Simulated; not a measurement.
Read the following structure.

```
Ni Y
1.0
     4.88300    0.00000    0.00000
    -2.44150    4.22880    0.00000
     0.00000    0.00000    3.96700
Ni Y
5 1
Direct
  0.33333 0.66667 0.00000
  0.66667 0.33333 0.00000
  0.50000 0.00000 0.50000
  0.50000 0.50000 0.50000
  0.00000 0.50000 0.50000
  0.00000 0.00000 0.00000
```

**Summarise the structure in words.**

This is YNi5. It belongs to space group P6/mmm (No. 191) and has a primitive hexagonal lattice. The prototype is CaCu₅ type. Counting shared atoms by their share gives 1 Y, 5 Ni, or 6 atoms. Each Y is bonded to 18 Ni at 2.82 to 3.15 Å. The bonds build a three-dimensional framework.

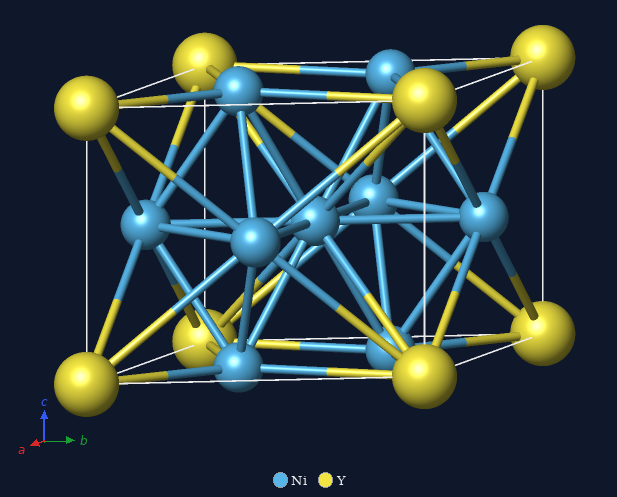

Shown here is a ball-and-stick view of the crystal, taken slightly off an axis. The conventional unit cell is outlined; an atom on or near a face, edge or corner is repeated at each equivalent position.

The initial geometry was a structure as deposited in the Crystallography Open Database. Earlier steps of the study may have refined or changed the cell and positions. It was the input of a calculation with the program.

Timing: the run behind this (6 atoms in its input) took 24 s of wall time on 2 threads (processor not recorded). The program was a development build.
